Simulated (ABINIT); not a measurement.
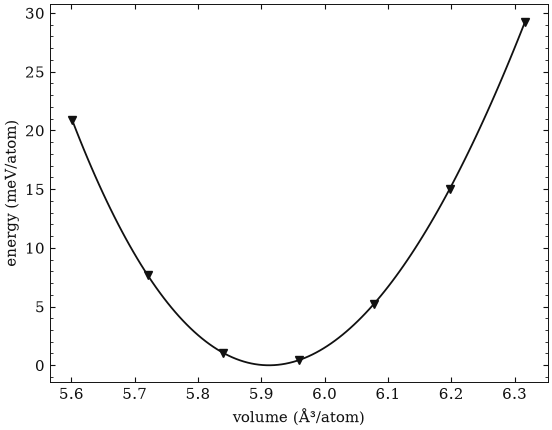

Plotted: energy against volume.

Method: plane-wave DFT, no spin polarisation; energies at scaled volumes of the given cell, shape and fractions fixed, counted from the fit's minimum, third-order Birch-Murnaghan fit (ABINIT 10.8.3). Level: BP86 with D3.

> For which of these solids was it computed?
A. BN, F-43m (No. 216)
B. TaC, Fm-3m (No. 225)
C. ZrS, Fm-3m (No. 225)

A, BN: energy from 0.42 meV/atom to 29.25 meV/atom, V0 5.912 Å³/atom, B0 376 GPa. The others give: ZrS, energy from 0.09 meV/atom to 74.58 meV/atom, V0 17.3 Å³/atom, B0 143 GPa; TaC, energy from 0.96 meV/atom to 53.73 meV/atom, V0 10.86 Å³/atom, B0 346 GPa.

For BN, limits of the calculation: pressures at fixed basis lie under the slope of the energies; the cutoff is too low for a sound stress, which is left out.

For TaC, limits of the calculation: pressures at fixed basis lie under the slope of the energies.

For ZrS, limits of the calculation: pressures at fixed basis lie under the slope of the energies.

Time and hardware: 3 timed runs behind this (BP86+D3 equation of state; inputs of 2 atoms) took 60 s to 1.9 min of wall time each, on one thread of Arm Neoverse V1 or Arm Neoverse V2. Launch command: `abinit run.abi > log 2>&1`. The hosts were shared with other jobs.
